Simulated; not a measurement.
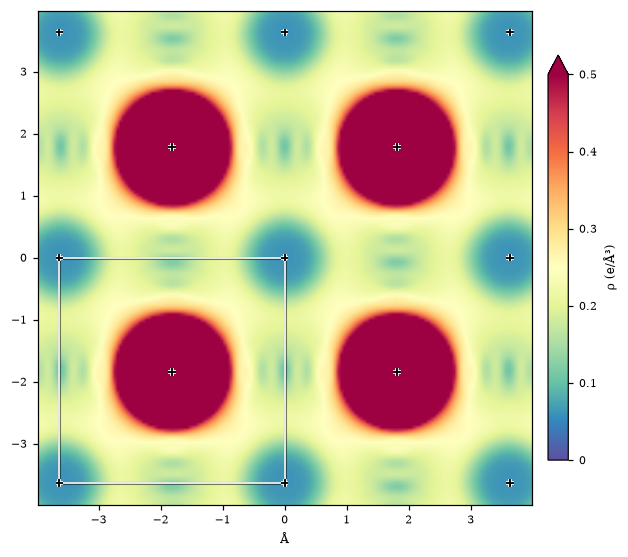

The valence charge density (pseudo) on a plane through atoms (crosses mark nuclei in the plane).

These are results of DFT PBEsol, scalar-relativistic, plane waves, PAW, not measurements.

Candidates:
A. CO2, a = 3.87 Å, b = 3.87 Å, c = 5.92 Å, α = 90.00°, β = 90.00°, γ = 90.00°. Space group I-42d; a structure from a database of computed crystals, not necessarily the ambient phase; changed on purpose from its base cell (volume × 0.97, shape and atoms relaxed); computed pressure about 5 GPa in this cell.
B. AlCu3, a = 3.63 Å, b = 3.63 Å, c = 3.63 Å, α = 90.00°, β = 90.00°, γ = 90.00°. Space group P4mm; a cell that goes back to a database of computed crystals (as listed there, or changed since), not necessarily the ambient phase; not relaxed (largest force 1.0 eV/Å); computed without spin polarisation.

**Which system is this?**

Candidate B: AlCu3 on the (100) plane of the conventional cell, which holds Al and Cu. Al–Cu (2.55 Å): the density is about 0.27 e/Å³ at the midpoint. Al–Cu (2.59 Å): the density is about 0.26 e/Å³ at the midpoint.

Wall-clock times: PBEsol single point (4 atoms), 17 s on 2 threads of Intel Xeon 6975P-C (Granite Rapids); PBEsol fixed-volume relaxation (6 atoms), 18 s on 2 threads of Intel Xeon Platinum 8259CL (Skylake/Cascade Lake). The times give a sense of scale, and aren't a controlled comparison. The hosts were shared with other jobs. The program was a development build.
